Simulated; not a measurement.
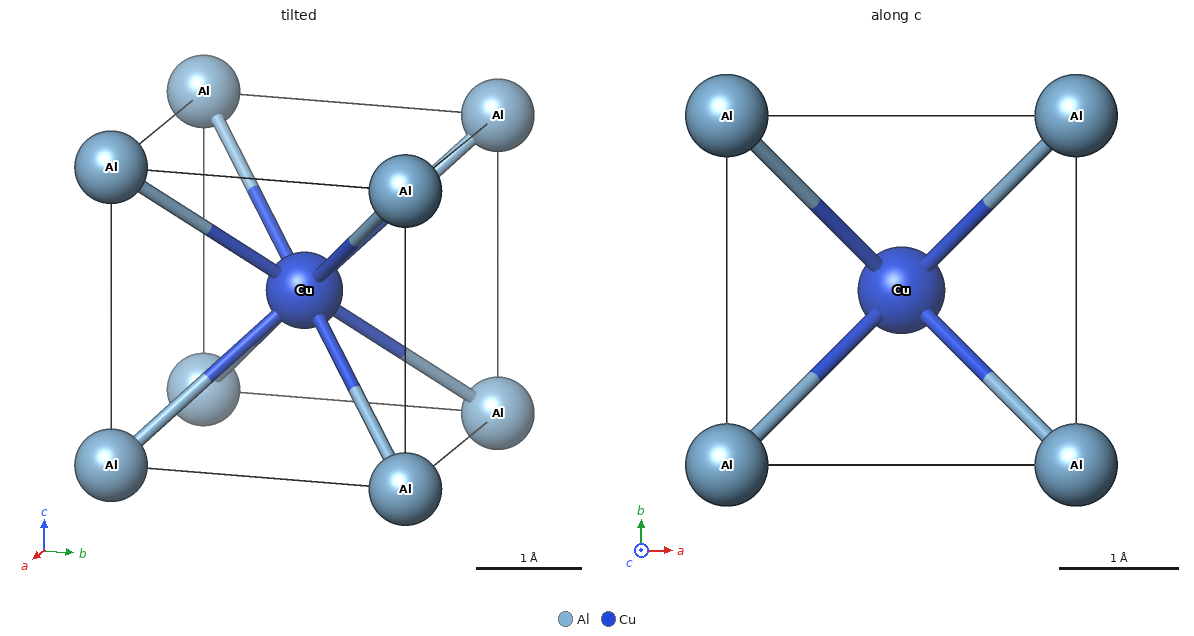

A ball-and-stick rendering, viewed slightly off an axis and along the c axis. The wireframe shows the conventional unit cell. Cell: a = 2.96 Å, b = 2.96 Å, c = 2.96 Å, α = 90.00°, β = 90.00°, γ = 90.00°.

The model was built from a structure listed in the Materials Project. Earlier steps of the study may have refined or changed the cell and positions. The program was used for an electronic-structure calculation on it.

Q: Characterise what is shown.

A: The material is AlCu. The atoms follow space group Pm-3m (No. 221); the Bravais lattice is primitive cubic. Type of structure: caesium chloride (CsCl, B2) type. Content of the cell: 1 Al, 1 Cu (Z = 1). Each Al is bonded to eight Cu in a cubic arrangement at about 2.6 Å. Each Cu atom is coordinated by eight Al in a cubic arrangement at about 2.6 Å. The bonds build a three-dimensional framework.

Level of theory: DFT r2SCAN, scalar-relativistic, plane waves, PAW. Settings were a kinetic-energy cutoff of 500 eV, the zone sampled with 14×14×14 points, Gaussian smearing of 0.1 eV, no spin polarisation.

Q: Is it conducting or gapped at this level?

A: No gap: in this calculation bands cross the Fermi level.

Q: What charge does Bader's analysis assign to each element?

A: Al +1.53 e; Cu -1.53 e.

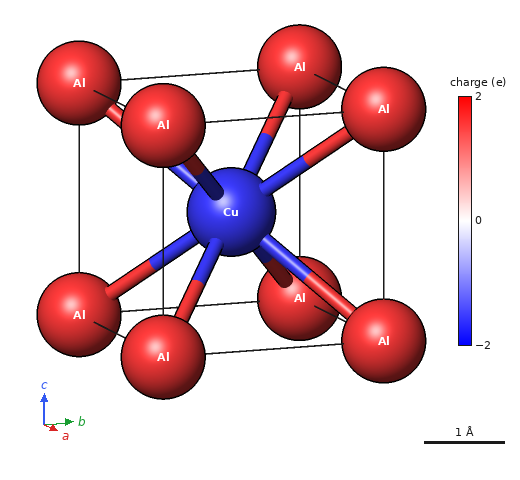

The atoms coloured by those charges. The run's cell of 2 atoms is drawn.

Q: Can this geometry be taken as optimised?

A: Yes. All forces vanish to within 0.01 eV/Å. The pressure is 0.0 GPa, close to zero.

Cost: a run of the r2SCAN single point behind this (2 atoms in its input) needed 43 s on one thread of Intel Xeon Platinum 8259CL (Skylake/Cascade Lake), with a peak memory of 0.48 GiB. Launch command: `dft run input.yaml --threads 1 --pin off --max-ram 2560MiB --backend cpu --events-out ev --progress --plain --runs-dir out`. The host was shared, so the time is rough. The program was a development build.
